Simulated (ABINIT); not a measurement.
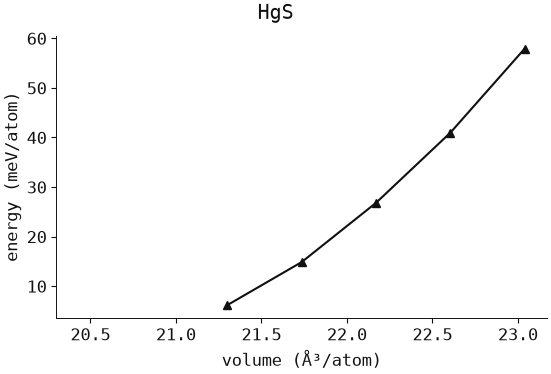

Plotted: energy against volume for HgS, space group Fm-3m (No. 225).

Starting cell:
```
CELL_PARAMETERS angstrom
0.00000 2.79076 2.79076
2.79076 0.00000 2.79076
2.79076 2.79076 0.00000
ATOMIC_POSITIONS crystal
Hg 0.00000 0.00000 0.00000
S 0.50000 0.50000 0.50000
```

How it was computed, with ABINIT 10.8.3: plane-wave DFT, no spin polarisation; energies at scaled volumes of the given cell, shape and fractions fixed, counted from the fit's minimum, third-order Birch-Murnaghan fit. Level: RPBE with D4.

- k mesh: 8×8×8
- occupations: Fermi–Dirac
- smearing width: 0.05 eV
- potentials: JTH PAW PBE v2.0
- wave cutoff: 544.2 eV
- program settings: ecut fine grid 1088.46 eV

The points at volume 20.43 Å³/atom and 20.87 Å³/atom are left out of the plot. What values does the calculation give there?

```json
{"volume (Å³/atom)": "20.43", "energy (meV/atom)": "-0.03"}
{"volume (Å³/atom)": "20.87", "energy (meV/atom)": "1.67"}
```

Limits of the calculation: the fit and the printed pressures may not fully agree, or the minimum may lie near the end of the range; pressures at fixed basis lie under the slope of the energies; spin-orbit coupling left out, heavy elements.

Cost: the RPBE+D4 equation of state behind this (2 atoms in its input) took 6.9 min (wall time) on one thread of Arm Neoverse N1. The host was shared with other jobs, which can slow a run.
